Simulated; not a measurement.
# ZrTiN2 (R-3m): a series of runs

One crystal, ZrTiN2, is run at these levels: PBEsol; tasks: relaxation of cell and atoms.

Everything below comes from runs of the program. Logs are shortened: lines on timing, memory, paths and dates and some standing lists are left out, and cuts for length are marked.

### 1 Starting point

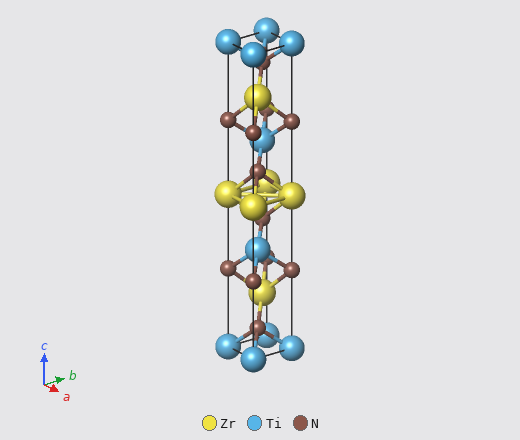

The structure, seen slightly off an axis (zirconium yellow, titanium blue, nitrogen brown).

The cell comes from a database or a generator and needn't be the stable form of this composition.

### 2 Relaxation of cell and atoms, PBEsol

File input.yaml:

```yaml
crystal:
  lattice:
    - [1.5739121241, 0.9086985885, 5.1181518042]
    - [-1.5739121241, 0.9086985885, 5.1181518042]
    - [0.0, -1.8173971771, 5.1181518042]
  atoms:
    - { symbol: Zr, position: [0.5, 0.5, 0.5] }
    - { symbol: Ti, position: [0.0, 0.0, 0.0] }
    - { symbol: "N", position: [0.256326, 0.256326, 0.256326] }
    - { symbol: "N", position: [0.743674, 0.743674, 0.743674] }
hamiltonian:
  xc: pbesol
  pseudopotentials: { kind: paw }
kpoints:
  mp_grid: { grid: [10, 10, 10] }
scf:
  occupations: { method: fermi_dirac, width: 0.05 }
output:
  forces: true
  stress: true
  eigenvalues: true
relax:
  f_tol: 0.01
  max_steps: 40
  cell: { stress_tol: 0.05 }
```

Potentials or basis: built-in PAW.

Launch:

```sh
$ dft run input.yaml --threads 2 --pin off --max-ram 5632MiB --backend cpu --events-out ev --progress --plain --runs-dir out
```

Standard output:

```text
Warning: RAYON_NUM_THREADS=2 ignored (pool sized by the plan → 2); use --threads N
basis.fft_grid_basis auto: the FFT boxes are laid along the combinations [[1, 0, -1], [0, 1, -1], [0, 0, 1]] of the cell's own vectors, 3.148, 3.148 and 5.431 Å long. The dense box has 24×24×40 points. Along the cell's own vectors, as sized, it would have 40×40×40, 2.78 times as many. Of the 12 symmetry operations that the crystal satisfies within crystal.symmetry.tolerance (time reversal apart; of a slab, those that keep its plane) the dense box along the cell's own vectors carries 12, and the one as laid loses 8 of those. basis.fft_grid_basis: typed keeps the cell's own vectors: state it where this run's energies or levels are differenced outside the engine with another run's, or held beside a run that keeps those vectors.
Engine: dft, aarch64-unknown-linux-gnu
Pseudopotentials: kind: paw
Pseudopotential: Zr, paw, valence charge 12, recommended cutoff 420 eV (normal), Zr.paw
Pseudopotential: Ti, paw, valence charge 12, recommended cutoff 420 eV (normal), Ti.paw
Pseudopotential: N, paw, valence charge 5, recommended cutoff 420 eV (normal), N.paw
Functional definition: PBEsol
  exchange = pbesol_x
  correlation = pbesol_c
Crystal: 4 atoms, lattice volume = 43.920 Å³
Basis set: ecut = 420 eV, 845 PW (Γ), FFT grids on a1−a3, a2−a3, a3, exchange–correlation on 48×48×80 points (8 copies of the dense FFT grid, shifted against one another)
Bands: 21, of which v1, the nominal top of the filled ones, is band 17 counted from 1 (16 counted from 0)
Symmetry: 12 space group operations
Space group: R-3m (ITA 166), of the structure as read, at distance tolerance 3.5e-5 Å
k-points: 116 of 1000
Non-local potential: Zr, projectors of the file, l = 0: 3, l = 1: 2, l = 2: 2, l = 3: 2
Non-local potential: Ti, projectors of the file, l = 0: 3, l = 1: 2, l = 2: 3, l = 3: 1
Non-local potential: N, projectors of the file, l = 0: 2, l = 1: 2, l = 2: 1
PAW form: soft (Blöchl's): semilocal exchange-correlation on the pseudo side does not see the compensation charge
PAW frozen core: Zr, regenerated for the run's functional, and the local potential with it (the file was generated under x = pbe(κ = 0.804, μ = 0.2195149727645171), c = pbe(β = 0.06672455060314922))
PAW frozen core: Ti, regenerated for the run's functional, and the local potential with it (the file was generated under x = pbe(κ = 0.804, μ = 0.2195149727645171), c = pbe(β = 0.06672455060314922))
PAW frozen core: N, regenerated for the run's functional, and the local potential with it (the file was generated under x = pbe(κ = 0.804, μ = 0.2195149727645171), c = pbe(β = 0.06672455060314922))
PAW one-centre angular grid: Zr, 590 points (default); XC on 64 Gauss nodes
PAW one-centre angular grid: Ti, 590 points (default); XC on 64 Gauss nodes
PAW one-centre angular grid: N, 110 points (default); XC on 64 Gauss nodes
Initial density: superposition of atomic densities (neutral atoms: chi_scale 0, normalization atom), corrected by the library's trained network
Initial wavefunctions: pseudopotential atomic-orbital guess
Functional: x = pbesol(κ = 0.804, μ = 0.12345679012345678), c = pbesol(β = 0.046)
SCF iter   1: F=—  HF=-7366.967515 eV  |F-HF|=—  |Δ(HF+E_count)|=         —  Δρ=1.36e-2  dr2=1.02e-1  ethr=1.77e-3  ⟨swp⟩=4.6  Hψ=10406  notcnv=0
preconditioner: auto → Kerker (q_TF=auto, 2.614 Å⁻¹)  [metal: Δε(μ)=0.037 eV  Ē_g=8.311 eV  σ=0.050 eV  W_gap=0.18  n_scr=16 (ndim 8)  ℏωp=23.8 eV  f_vac=0.000  D(μ)=1.26/eV (n_scr^D=2)]
SCF iter   2: F=—  HF=-7366.948227 eV  |F-HF|=—  |Δ(HF+E_count)|=   1.93e-2  Δρ=4.44e-3  dr2=1.36e-2  ethr=2.99e-4  ⟨swp⟩=2.0  Hψ=3764  notcnv=0
SCF iter   3: F=—  HF=-7366.945924 eV  |F-HF|=—  |Δ(HF+E_count)|=   2.30e-3  Δρ=1.01e-3  dr2=5.84e-4  ethr=4.00e-5  ⟨swp⟩=2.0  Hψ=3527  notcnv=0
SCF iter   4: F=—  HF=-7366.945864 eV  |F-HF|=—  |Δ(HF+E_count)|=   5.93e-5  Δρ=1.17e-4  dr2=5.71e-6  ethr=1.72e-6  ⟨swp⟩=2.2  Hψ=3077  notcnv=0
SCF iter   5: F=—  HF=-7366.945866 eV  |F-HF|=—  |Δ(HF+E_count)|=   1.90e-6  Δρ=3.43e-5  dr2=7.27e-7  ethr=1.68e-8  ⟨swp⟩=2.4  Hψ=3912  notcnv=0
SCF iter   6: F=-7366.945866 eV  HF=-7366.945866 eV  |F-HF|=6.87e-8  |Δ(HF+E_count)|=   1.60e-7  Δρ=9.70e-6  dr2=8.94e-8  ethr=2.94e-10  ⟨swp⟩=5.3  Hψ=10176  notcnv=0
SCF 1 converged in 6 iterations: F = -7366.945866 eV  dr2 = 8.94e-8
relax step   1: F+E_penalty+E_count = -7366.94586591 eV  Δ(F+E_penalty+E_count) = +0.000e0 eV  max|allowed force component| = 2.016e-1 eV/Å  Δτ_max = 0.0000 Å  P = -10.355 GPa  Ω = 43.920 Å³  (6 SCF iters, dr2 threshold 1.00e-7 eV, accepted)
Crystal: 4 atoms, lattice volume = 41.752 Å³
Basis set: ecut = 420 eV, 821 PW (Γ), FFT grids on a1−a3, a2−a3, a3, exchange–correlation on 48×48×80 points (8 copies of the dense FFT grid, shifted against one another)
Initial density: handed on by an earlier stage of this run
Initial wavefunctions: those handed on with the density
iter 1 solved again at ethr=1.46e-4 eV; its pass at ethr=3.10e-3 eV (dr2=4.96e-2 eV) is discarded
SCF iter   1: F=—  HF=-7367.010525 eV  |F-HF|=—  |Δ(HF+E_count)|=         —  Δρ=9.61e-3  dr2=5.13e-2  ethr=1.46e-4  ⟨swp⟩=1.0  Hψ=15253  notcnv=0
preconditioner: auto → Kerker (q_TF=auto, 2.636 Å⁻¹)  [metal: Δε(μ)=0.030 eV  Ē_g=13.814 eV  σ=0.050 eV  W_gap=0.15  n_scr=16 (ndim 8)  ℏωp=28.2 eV  f_vac=0.000  D(μ)=1.28/eV (n_scr^D=2)]
SCF iter   2: F=—  HF=-7367.002859 eV  |F-HF|=—  |Δ(HF+E_count)|=   7.67e-3  Δρ=3.33e-3  dr2=8.62e-3  ethr=1.46e-4  ⟨swp⟩=2.0  Hψ=3325  notcnv=0
SCF iter   3: F=—  HF=-7367.001575 eV  |F-HF|=—  |Δ(HF+E_count)|=   1.28e-3  Δρ=8.13e-4  dr2=4.88e-4  ethr=2.54e-5  ⟨swp⟩=2.0  Hψ=2987  notcnv=0
SCF iter   4: F=—  HF=-7367.001505 eV  |F-HF|=—  |Δ(HF+E_count)|=   6.99e-5  Δρ=1.46e-4  dr2=8.14e-6  ethr=1.43e-6  ⟨swp⟩=2.0  Hψ=3171  notcnv=0
SCF iter   5: F=—  HF=-7367.001504 eV  |F-HF|=—  |Δ(HF+E_count)|=   1.34e-6  Δρ=2.92e-5  dr2=4.00e-7  ethr=2.39e-8  ⟨swp⟩=2.0  Hψ=3173  notcnv=0
[... 72 lines left out ...]
iter 3 did not close the SCF: its close was put off for the readings that it lacked (scf_convergence_deferred on its scf_iter line)
SCF iter   3: F=-7367.004757 eV  HF=-7367.004757 eV  |F-HF|=9.09e-12  |Δ(HF+E_count)|=  1.76e-10  Δρ=3.15e-7  dr2=2.02e-11  ethr=1.00e-12  ⟨swp⟩=2.0  Hψ=3349  notcnv=0
iter 4 did not close the SCF: its close was put off for the readings that it lacked (scf_convergence_deferred on its scf_iter line)
SCF iter   4: F=-7367.004757 eV  HF=-7367.004757 eV  |F-HF|=2.73e-12  |Δ(HF+E_count)|=  9.09e-13  Δρ=1.10e-7  dr2=1.28e-12  ethr=1.00e-12  ⟨swp⟩=1.0  Hψ=2436  notcnv=0
iter 5 did not close the SCF: its close was put off for the readings that it lacked (scf_convergence_deferred on its scf_iter line)
SCF iter   5: F=-7367.004757 eV  HF=-7367.004757 eV  |F-HF|=1.82e-12  |Δ(HF+E_count)|=  9.09e-13  Δρ=3.03e-8  dr2=2.67e-13  ethr=1.00e-12  ⟨swp⟩=1.0  Hψ=2436  notcnv=0
iter 6 did not close the SCF: its close was put off for the readings that it lacked (scf_convergence_deferred on its scf_iter line)
SCF iter   6: F=-7367.004757 eV  HF=-7367.004757 eV  |F-HF|=0.00e0  |Δ(HF+E_count)|=  1.82e-12  Δρ=1.04e-8  dr2=5.18e-14  ethr=1.00e-12  ⟨swp⟩=1.0  Hψ=2436  notcnv=0
SCF iter   7: F=-7367.004757 eV  HF=-7367.004757 eV  |F-HF|=9.09e-13  |Δ(HF+E_count)|=  1.82e-12  Δρ=1.06e-9  dr2=6.18e-16  ethr=1.00e-12  ⟨swp⟩=1.7  Hψ=5529  notcnv=0
SCF 8 converged in 7 iterations: F = -7367.004757 eV  dr2 = 6.18e-16
relax step   8: F+E_penalty+E_count = -7367.00475686 eV  Δ(F+E_penalty+E_count) = +6.016e-5 eV  max|allowed force component| = 7.845e-5 eV/Å  Δτ_max = 0.0000 Å  P = -0.003 GPa  Ω = 42.205 Å³  stress off target by 2.63e-3 GPa  SCF on the basis re-selected at this cell (its energy is not comparable with the rows above)  (7 SCF iters)
basis re-selected at this cell: Δ(F+E_penalty+E_count) = +6.016e-5 eV, ΔP = -0.001 GPa vs the last step (what re-selecting the basis moved, of the pressure what is left beyond the Pulay correction that the steps carried, after the strain that the cell walked since its last selection, with what the two solves' SCF thresholds leave and, on support functions, any second-order correction that the steps lacked; it is no measure of the basis error at this ecutwfc). This SCF's stress stands 2.63e-3 GPa from its target on what of the cell is left free (relax.cell.stress_tol is 5.00e-2 GPa) and its largest allowed force component is 7.84e-5 eV/Å (relax.f_tol is 1.00e-2 eV/Å): within both
SCF converged after 7 iterations
Free energy (F): -7367.004757 eV
Harris-Foulkes:  -7367.004757 eV  (|F-HF|=9.09e-13)
Internal energy: -7366.993962 eV  (E = F + TS)
E sigma→0 (E₀):  -7366.999360 eV
Entropy (-TS):   -0.010795 eV (-2.699 meV/atom)
Fermi energy:    17.663453 eV
--- Per-component energies (eV) ---
  E_band       = -105.072075
  E_kinetic    = 875.233983
  E_local      = -1406.783909  (includes V_loc(G=0)·N_el)
  E_nonlocal   = 177.632437
  E_hartree    = 503.988142
  E_xc         = -381.721338
  E_vxc        = -471.280151  (∫ρ·V_xc dr)
  E_paw        = -4165.857639  (= ΣΔE_a)
  E_vpaw       = -287.851015  (= ΣTr[D̂ρ^β])
  E_aug_tail   = 0.000297  (compensation charges beyond the density's cutoff)
  E_ewald      = -2969.847238
  E_core_change = 0.361302  (= ΣΔE_core)
  E_smearing   = -0.010795  (= −TS)
  E_closure    = 0.000000  (closes the sum)
  Σ components = -7367.004757   (vs F -7367.004757, Δ=0.00e0)
--- Forces (eV/Å), atoms counted from 1 ---
  atom   1  Zr     0.00000000     0.00000000    -0.00000000
  atom   2  Ti     0.00000000     0.00000000     0.00000000
  atom   3  N     -0.00000000    -0.00000000     0.00007845
  atom   4  N      0.00000000     0.00000000    -0.00007845
  max |Σ_I F_I| component: 5.78e-19 eV/Å
--- Stress (GPa, compression-positive) ---
       -0.002613       0.000000      -0.000000
        0.000000      -0.002613       0.000000
       -0.000000       0.000000      -0.002629
  P = ⅓ Tr σ = -0.0026 GPa (-0.026 kbar)
--- Band table (eV; the first three rows and the last of 116) ---
  k-point 0: bands = ["-39.8599", "-31.5315", "-16.3187", "-16.0911", "-16.0911", "-9.9271", "-9.1571", "-9.1571", "1.0059", "3.5929", "9.7588", "12.0215", "12.0215", "15.3373", "15.3373", "15.4023", "17.1355", "17.1355", "17.1381", "18.6864", "18.6864"]
  k-point 1: bands = ["-39.8557", "-31.5166", "-16.3091", "-16.1269", "-16.0987", "-9.9017", "-9.2906", "-9.1833", "1.1966", "3.4487", "10.0173", "12.1167", "12.1424", "14.3013", "14.9179", "14.9294", "17.0500", "17.6070", "17.6387", "18.9298", "19.3329"]
  k-point 2: bands = ["-39.8446", "-31.4772", "-16.2842", "-16.2191", "-16.1185", "-9.8345", "-9.6235", "-9.2511", "1.6742", "3.1378", "10.6082", "12.3534", "12.3736", "12.7419", "14.0976", "14.2733", "16.8744", "18.3997", "18.5374", "19.0596", "19.5271"]
  k-point 115: bands = ["-39.8597", "-31.5328", "-16.2958", "-16.0910", "-16.0910", "-9.9982", "-9.1579", "-9.1579", "2.1892", "2.1948", "12.0276", "12.1569", "13.0663", "13.0663", "13.2988", "13.2988", "18.0328", "18.0328", "18.1994", "18.5008", "19.0509"]
--- Relaxed structure (6 steps of the walk, 6 accepted, 2 SCFs on fresh bases) ---
  F+E_penalty+E_count = -7367.00475686 eV   max|allowed force component| = 7.845e-5 eV/Å   (the final SCF, on the basis selected at the relaxed cell)
  cell:  # Å, volume = 42.2052 Å³
    - [1.5519321865913074, 0.8960084656760635, 5.058591139893036]
    - [-1.5519321865913074, 0.8960084656760635, 5.058591139893036]
    - [2.0376258857291982e-32, -1.7920169314015444, 5.0585911398842835]
  atoms:
    - { symbol: Zr, position: [0.49999999999999994, 0.49999999999999994, 0.49999999999999983] }
    - { symbol: Ti, position: [5.648925440076793e-20, 5.648925440076811e-20, 5.648925440092301e-20] }
    - { symbol: N, position: [0.2558994421501943, 0.2558994421501943, 0.2558994421501943] }
    - { symbol: N, position: [0.7441005578498058, 0.7441005578498058, 0.7441005578498056] }
```

It took 30 s on 2 threads of Arm Neoverse V1, shared host; peak memory 0.43 GiB.

Results:

```yaml
Free_energy: -7367.0048 eV
Relaxed_volume: 10.55 Å³/atom
Relaxed_cell: a = 5.367 Å, b = 5.367 Å, c = 5.367 Å, α = 33.62°, β = 33.62°, γ = 33.62°
Space_group_after_relaxing: R-3m (No. 166)
Energy_gained_by_relaxing: 14.7 meV/atom
Ionic_steps: 8
Pressure_after_relaxing: 0.0 GPa
Band_gap_on_the_k_mesh: none (metal or under the smearing width)
```

Step by step:
| step | energy change (eV) | largest force (eV/Å) | volume (Å³) |
| --- | --- | --- | --- |
| 1 | 0.0000 | 0.2016 | 43.92 |
| 2 | -0.0556 | 0.2402 | 41.75 |
| 3 | -0.0623 | 0.0317 | 42.29 |
| 4 | -0.0625 | 0.0261 | 42.27 |
| 5 | -0.0628 | 0.0000 | 42.23 |
| 6 | -0.0589 | 0.0006 | 42.23 |
| 7 | -0.0590 | 0.0001 | 42.21 |
| 8 | -0.0589 | 0.0001 | 42.21 |

Final structure:
```xyz
4
Lattice="1.5519 0.8960 5.0586 -1.5519 0.8960 5.0586 0.0000 -1.7920 5.0586" Properties=species:S:1:pos:R:3 pbc="T T T"
Zr    0.0000    0.0000    7.5879
Ti    0.0000    0.0000    0.0000
N     0.0000    0.0000    3.8835
N     0.0000    0.0000   11.2923
```

Levels at points of the mesh, in eV from the Fermi level:
| k point | band 15 | band 16 | band 17 | band 18 | band 19 | band 20 |
| --- | --- | --- | --- | --- | --- | --- |
| (0.00, 0.00, 0.00) | -2.33 | -2.26 | -0.53 | -0.53 | -0.53 | 1.02 |
| (0.00, 0.00, -0.50) | -4.56 | -4.43 | -0.46 | -0.39 | 1.74 | 1.96 |
| (0.00, -0.50, -0.50) | -3.39 | -3.20 | -3.10 | 1.64 | 1.87 | 2.45 |
| (-0.50, -0.50, -0.50) | -4.36 | -4.36 | 0.37 | 0.37 | 0.54 | 0.84 |

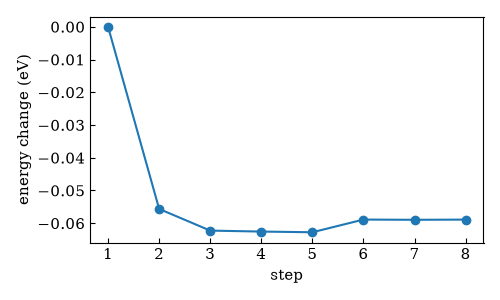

Energy along the run.

Caveat: the plane-wave basis is chosen anew once the cell has moved, so the energies of steps on either side of that aren't comparable; the pressure holds a Pulay correction of +0.4 GPa for the finite cutoff.

### 3 Relaxation of cell and atoms, PBEsol, target pressure 2 GPa, at which the enthalpy is minimised

input.yaml: that of step 2 with these lines changed.

```diff
@@ -24,2 +24,2 @@
   max_steps: 40
-  cell: { stress_tol: 0.05 }
+  cell: { stress_tol: 0.05, p_target: 2.0 }
```

Potentials or basis: built-in PAW.

Launch:

```sh
$ dft run input.yaml --threads 2 --pin off --max-ram 5632MiB --backend cpu --events-out ev --progress --plain --runs-dir out
```

It took 30 s on 2 threads of Arm Neoverse V1, shared host; peak memory 0.43 GiB.

It converged, with:

| Item | Value |
| --- | --- |
| Free energy | -7367.0029 eV |
| Relaxed volume | 10.48 Å³/atom |
| Relaxed cell | a = 5.355 Å, b = 5.355 Å, c = 5.355 Å, α = 33.61°, β = 33.61°, γ = 33.61° |
| Space group after relaxing | R-3m (No. 166) |
| Energy change on relaxing (the enthalpy is what falls) | -14.3 meV/atom |
| Ionic steps | 8 |
| Pressure after relaxing | 2.0 GPa |
| Band gap on the k mesh | none (metal or under the smearing width) |

The path:
```tsv
step	energy change (eV)	largest force (eV/Å)	volume (Å³)
1	0.0000	0.2016	43.92
2	-0.0433	0.3009	41.35
3	-0.0621	0.0449	42.01
4	-0.0620	0.0344	41.97
5	-0.0617	0.0005	41.93
6	-0.0573	0.0001	41.93
7	-0.0571	0.0001	41.90
8	-0.0571	0.0001	41.90
```

Final structure:
```
Zr Ti N
1.0
     1.54807    0.89378    5.04765
    -1.54807    0.89378    5.04765
     0.00000   -1.78756    5.04765
Zr Ti N
1 1 2
Direct
  0.50000 0.50000 0.50000
  0.00000 0.00000 0.00000
  0.25599 0.25599 0.25599
  0.74401 0.74401 0.74401
```

Levels at points of the mesh, in eV from the Fermi level:
| k point | band 14 | band 15 | band 16 | band 17 | band 18 | band 19 | band 20 | band 21 |
| --- | --- | --- | --- | --- | --- | --- | --- | --- |
| (0.00, 0.00, 0.00) | -2.33 | -2.33 | -2.27 | -0.53 | -0.53 | -0.53 | 1.04 | 1.04 |
| (0.00, 0.00, -0.50) | -4.78 | -4.57 | -4.45 | -0.47 | -0.39 | 1.76 | 1.98 | 3.83 |
| (0.00, -0.50, -0.50) | -5.09 | -3.43 | -3.20 | -3.11 | 1.66 | 1.89 | 2.48 | 2.50 |
| (-0.50, -0.50, -0.50) | -4.63 | -4.38 | -4.38 | 0.37 | 0.37 | 0.55 | 0.84 | 1.40 |

Caveat: the plane-wave basis is chosen anew once the cell has moved, so the energies of steps on either side of that aren't comparable; the pressure holds a Pulay correction of +0.4 GPa for the finite cutoff.
